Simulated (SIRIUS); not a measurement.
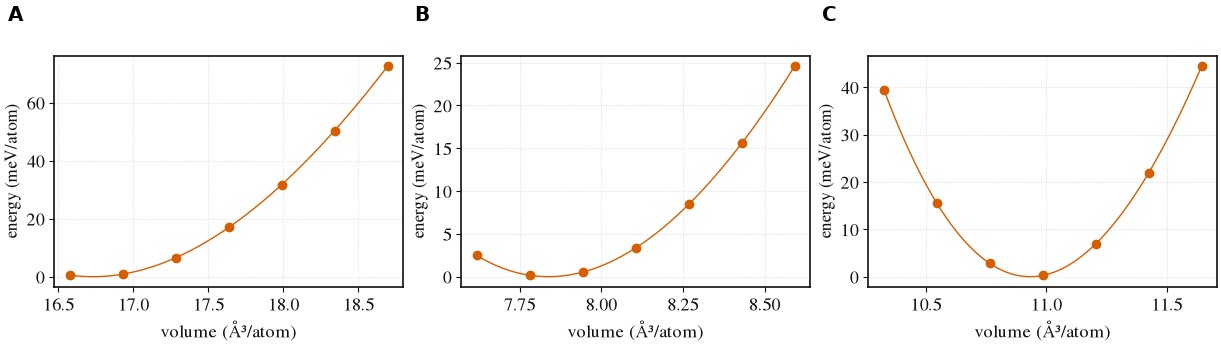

Each panel shows the energy against volume for one of these solids: Be, P6_3/mmc (No. 194); TaC, Fm-3m (No. 225); Ti, P6_3/mmc (No. 194).

Calculation (SIRIUS 7.12.0): all-electron LAPW DFT, no spin polarisation; energies at scaled volumes of the given cell, shape and fractions fixed, counted from the fit's minimum, third-order Birch-Murnaghan fit. Level: PBEsol.

**Which panel belongs to which solid?**

A is Ti (energy from 0.52 meV/atom to 72.51 meV/atom, V0 16.73 Å³/atom, B0 121 GPa); B is Be (energy from 0.17 meV/atom to 24.56 meV/atom, V0 7.838 Å³/atom, B0 124 GPa); C is TaC (energy from 0.26 meV/atom to 44.40 meV/atom, V0 10.93 Å³/atom, B0 341 GPa).

For Be, limits of the calculation: the atomic fractions, and in a volume scan the shape, are frozen while scaling, which makes layered, chain and framework solids too stiff.

For Ti, limits of the calculation: the atomic fractions, and in a volume scan the shape, are frozen while scaling, which makes layered, chain and framework solids too stiff.

Run times: 3 timed runs behind this (PBEsol equation of state; inputs of 2 atoms) took 99 s to 12 min of wall time each, on one thread of various Arm Neoverse and Intel Xeon processors. The hosts were shared, so the times are rough.
